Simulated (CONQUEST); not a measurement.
**A series of single points on Mo**

System: Mo (Im-3m, 2 atoms in the cell).
Method: Kohn-Sham DFT of a periodic cell, PBE, PseudoDojo NC PBE, no spin polarisation (CONQUEST 1.3).

The 7 runs differ only in the geometry, by an even scaling of the cell at fixed fractional positions. The structure derives from a Materials Project entry.

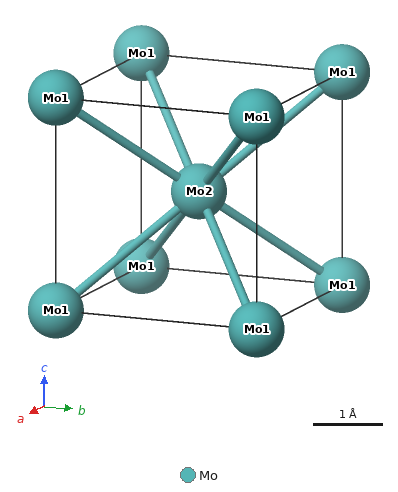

Figure 1. The structure of run 4 (ball-and-stick view of the cell of the calculation, seen slightly off an axis; atoms are numbered from 1 in the order of the input).

**Input of run 4**
```
IO.Title Mo
IO.Coordinates coords.dat
IO.FractionalAtomicCoords T
IO.Iprint 2
IO.Iprint_init 1
General.NumberOfSpecies 1
General.PseudopotentialType hamann
AtomMove.TypeOfRun static
AtomMove.FullStress T
Grid.PointsAlongX 32
Grid.PointsAlongY 32
Grid.PointsAlongZ 32
DM.SolutionMethod diagon
Diag.MPMesh T
Diag.GammaCentred T
Diag.MPMeshX 8
Diag.MPMeshY 8
Diag.MPMeshZ 8
Diag.kT 0.00183747
minE.SCTolerance 1e-6
SC.MaxIters 100
IO.AtomChargeOutput T
%block ChemicalSpeciesLabel
1 95.940 Mo
%endblock
```

Command:
```bash
Conquest
```

Lattice vectors (Å) and fractional positions of run 4:
```
   3.167618    0.000000    0.000000
   0.000000    3.167618    0.000000
   0.000000    0.000000    3.167618
Mo  0.000000  0.000000  0.000000
Mo  0.500000  0.500000  0.500000
```

Run 6 has the same physical settings and fractional positions; its lattice vectors (Å) are:
```
   3.209302    0.000000    0.000000
   0.000000    3.209302    0.000000
   0.000000    0.000000    3.209302
```

**Results, with one run withheld**

| run | volume per atom (Å³) | free energy per atom, from the lowest run given (meV) | pressure (GPa) |
| --- | --- | --- | --- |
| 1 | 14.938 | 58.20 | 20.30 |
| 2 | 15.256 | 26.35 | 12.54 |
| 3 | 15.574 | 6.86 | 6.95 |
| 4 | 15.892 | 0.00 | 0.50 |
| 5 | 16.209 | 3.15 | −3.56 |
| 6 | 16.527 | ? | ? |
| 7 | 16.845 | 36.25 | −12.84 |

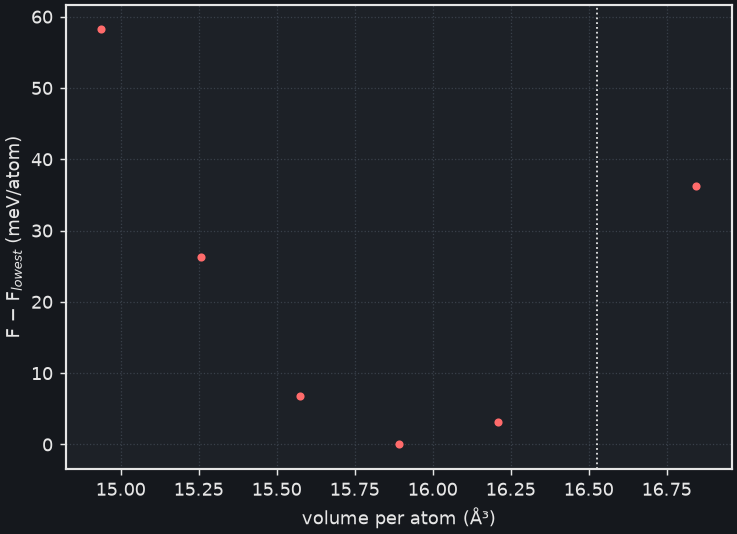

Figure 2. Free energy per atom of the runs given; the dotted line marks run 6.

Estimate the energy of run 6 from the others.

A cubic polynomial in V^(−2/3) (the Birch–Murnaghan form), fitted to the 6 runs given, misses them by at most 0.28 meV per atom. With x = V^(−2/3) − 0.15905 Å⁻², it reads F = 1.4825 + 2831.5 x + 1.1713e+06 x² + 3.3056e+06 x³ (meV per atom). At run 6 it gives 15.56 meV per atom, and the run itself gives 14.22. The slope of the fit gives a pressure −dF/dV of −8.43 GPa there, and the run prints −8.45 GPa. The fit has its minimum at 15.948 Å³ per atom, where V d²F/dV² gives 258 GPa: the bulk modulus at this level, since symmetry fixes the shape and the positions.

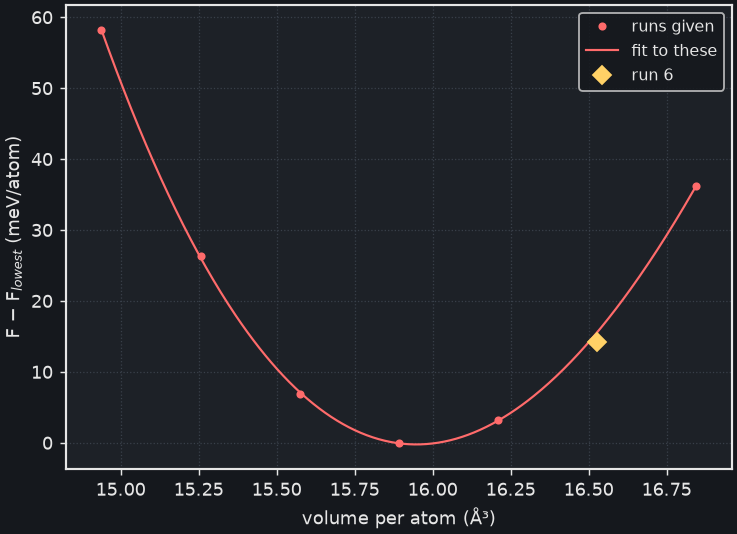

Figure 3. The fit and the withheld run.

**Some lines of the output (run 6)**
```
[...]
          DFT Total Energy                 :      -140.481538104784249 Ha
          Free Energy (E-TS)               :      -140.528331304369033 Ha
          DFT Total Energy                 :      -140.525983419173741 Ha
          Free Energy (E-TS)               :      -140.527281121784512 Ha
          DFT Total Energy                 :      -140.526685748955913 Ha
          Free Energy (E-TS)               :      -140.527238143561334 Ha
          DFT Total Energy                 :      -140.526692363769314 Ha
          Free Energy (E-TS)               :      -140.527236839659793 Ha
          DFT Total Energy                 :      -140.526694660517762 Ha
          Free Energy (E-TS)               :      -140.527236617627949 Ha
          DFT Total Energy                 :      -140.526694440717705 Ha
      | Free Energy as E-TS      =      -140.527236617627949 Ha
      |* DFT total energy        =      -140.526694440717705 Ha
    force: Average pressure:     -8.44708172 GPa
```

Notes: With a small basis of atomic orbitals these values can differ much from converged plane-wave results.

Run times: 7 timed runs behind this (PBE equation of state) needed 72 to 81 s of wall time each (median 74 s), on one thread of Intel Xeon Platinum 8488C (Sapphire Rapids). The hosts were shared with other jobs, which can slow a run.
